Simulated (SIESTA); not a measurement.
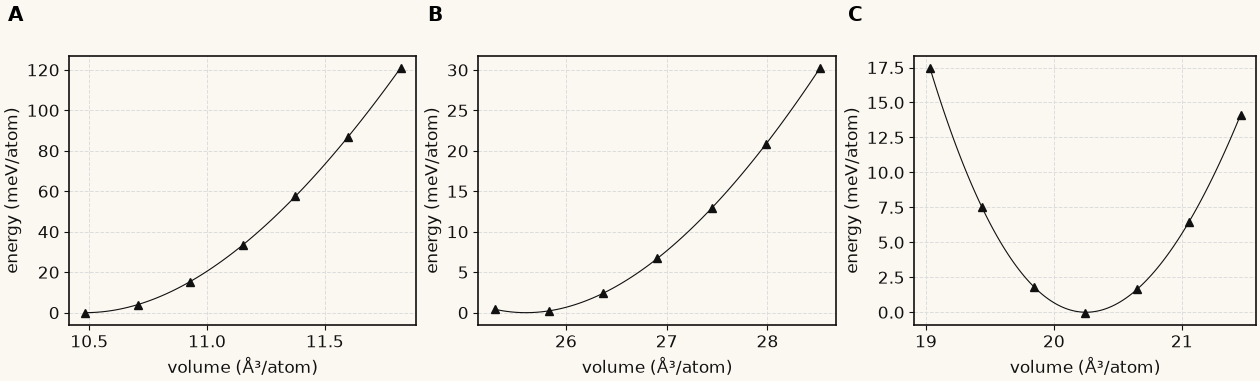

Each panel shows the energy against volume for one of these solids: HfO₂, Fm-3m (No. 225); MgSe, Fm-3m (No. 225); SrHI, P4/nmm (No. 129).

Computed with SIESTA 5.4.2: DFT in numerical atomic orbitals with pseudopotentials, no spin polarisation; energies at scaled volumes of the given cell, shape and fractions fixed, counted from the fit's minimum, third-order Birch-Murnaghan fit. Level: LDA.

### Which panel belongs to which solid?

A is HfO₂ (energy from 0 meV/atom to 121 meV/atom, V0 10.48 Å³/atom, B0 281 GPa); B is SrHI (energy from 0.22 meV/atom to 30.23 meV/atom, V0 25.6 Å³/atom, B0 35.3 GPa); C is MgSe (energy from −0.03 meV/atom to 17.45 meV/atom, V0 20.25 Å³/atom, B0 68.9 GPa).

For HfO₂, limits of the calculation: the fit and the printed pressures may not fully agree, or the minimum may lie near the end of the range; mulliken charges of long orbitals; short basis over semicore shells.

For MgSe, limits of the calculation: mulliken charges of long orbitals.

For SrHI, limits of the calculation: mulliken charges of long orbitals; the atomic fractions, and in a volume scan the shape, are frozen while scaling, which makes layered, chain and framework solids too stiff.

Time and hardware: 3 timed runs behind this (LDA equation of state; inputs of 2 to 6 atoms) needed 2.2 to 7.4 min of wall time each, on one thread of Arm Neoverse V1 or Intel Xeon 6975P-C (Granite Rapids). The hosts were shared, so the times are rough.
